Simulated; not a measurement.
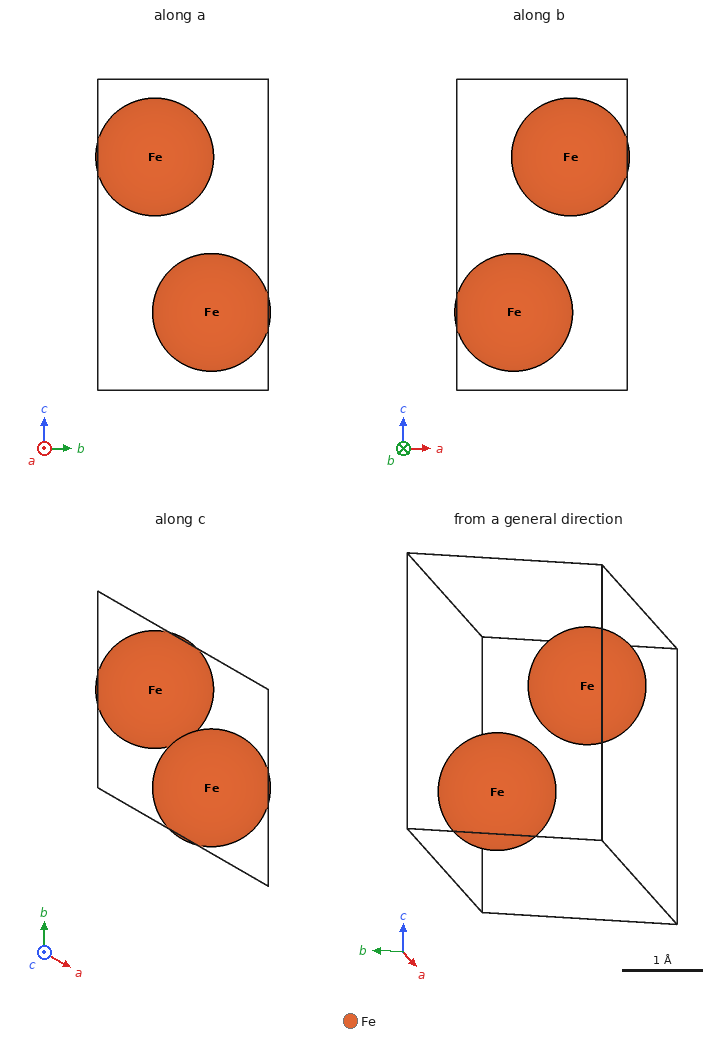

Drawn in the spheres-only manner and seen along the a axis, along the b axis, along the c axis and from a general direction. Atoms at the boundary of the conventional unit cell (the box) are drawn once for each face, edge or corner they touch.

The box has a = 2.461 Å, b = 2.461 Å, c = 3.890 Å, α = 90.00°, β = 90.00°, γ = 120.00°.

How many atoms count towards one cell?

Answer. 2 (iron), counting shared atoms by their share.

Which of the 230 space groups is it?

Answer. P6_3/mmc (No. 194), with Fe on 2c.

Identify the structure type.

Answer. Hexagonal close-packed (Mg type).

The initial geometry was a structure listed in the Materials Project, with elements exchanged, so it need not be a known form of the compound. The picture shows the end point of a geometry optimisation with the program, DFT PBE, scalar-relativistic, plane waves, PAW.

Run time: a run of the PBE cell relaxation behind this (2 atoms in its input) needed 52 s on one thread of Intel Xeon Platinum 8259CL (Skylake/Cascade Lake), with a peak memory of 0.48 GiB. The host was shared, and the program was a development build.
